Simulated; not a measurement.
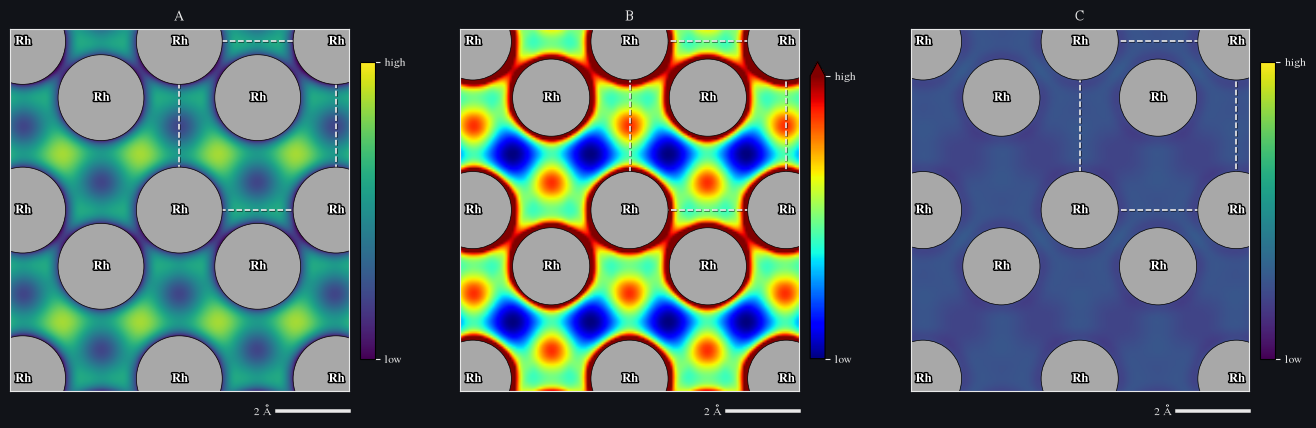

Rh: 3 fields on the (110) plane of the conventional cell, with unlabelled colour scales. Grey discs cover the atomic cores.

Space group P6₃/mmc; a cell that goes back to a database of computed crystals (as listed there, or changed since), not necessarily the ambient phase; computed without spin polarisation.

Theory: DFT PBE, scalar-relativistic, plane waves, PAW.

Q: The panels show electron localisation function, electrostatic potential energy of an electron and valence pseudo-density in some order. Assign them.

A: Panel A: electrostatic potential energy of an electron (low next to the atoms, rising into the space between them). Panel B: valence pseudo-density. Panel C: electron localisation function. From the grid: Rh–Rh (2.70 Å): ρ is about 0.37 e/Å³ halfway; the ELF is about 0.30 at the midpoint; no shared electron pair shows on this line.

The PBE single point behind this (2 atoms in its input) took 48 s on one thread of Intel Xeon Platinum 8259CL (Skylake/Cascade Lake). The host was shared, and the program was a development build.
